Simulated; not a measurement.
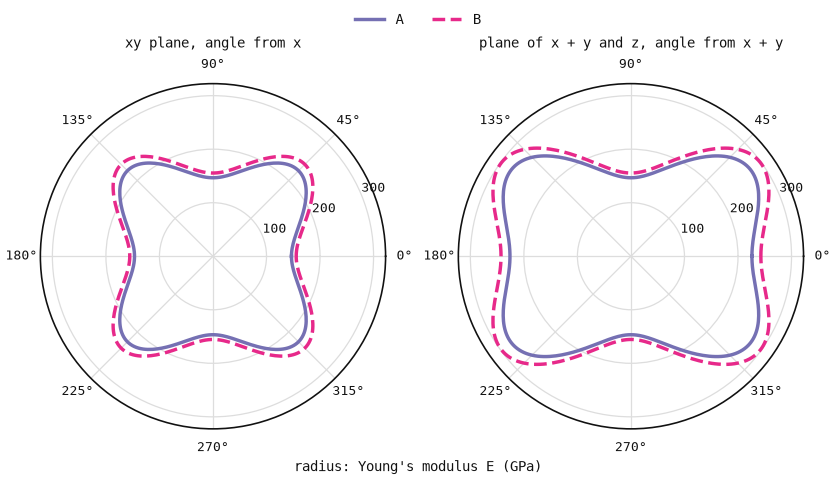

The figure compares two calculations of the directional Young's modulus. The first is for ScPd₃, space group Pm-3m (No. 221).

Cell as given: a = 3.864 Å, b = 3.864 Å, c = 3.864 Å, α = 90.00°, β = 90.00°, γ = 90.00°; 4 atoms.

Calculation: elastic stress-strain coefficients at zero temperature from small strains of the given cell, Voigt order xx yy zz yz xz xy, Cartesian axes of the cell vectors; plane waves with PAW datasets, Γ-centred k mesh. Level: LDA, no spin polarisation.

```csv
setting,value
wave cutoff,420 eV
k mesh,12×12×12
occupations,Fermi–Dirac
smearing width,0.15 eV
ions,relaxed
strain amplitude,0.005
```

In the second, the cell is expanded by 2.0 % in volume, to 14.71 Å³/atom.

Q: Which of A and B is the second calculation, and what did the change do?

A: A. The bulk modulus falls from 214.9 to 195.8 GPa (−8.9 %), the shear modulus falls from 87.6 to 81.8 GPa (−6.6 %), the least Young's modulus over all directions falls from 155.5 to 146.6 GPa (−5.7 %) and the largest falls from 298.6 to 275.8 GPa (−7.6 %). The shift of the bulk modulus amounts to a pressure derivative K′ = −d ln K/d ln V of 4.78.

For both, limits of the calculation: metal sensitive to the k mesh.

Run times: of two timed runs behind this (LDA elastic-constant; inputs of 4 atoms), the shorter needed 2.3 min of wall time and the longer 2.4 min, on one thread of Arm Neoverse V1. Launch command: `dft run input.yaml --threads 1 --pin off --max-ram 3072MiB --backend cpu --events-out ev --progress --plain --runs-dir out`. The hosts were shared, so the times are rough. The program was a development build.
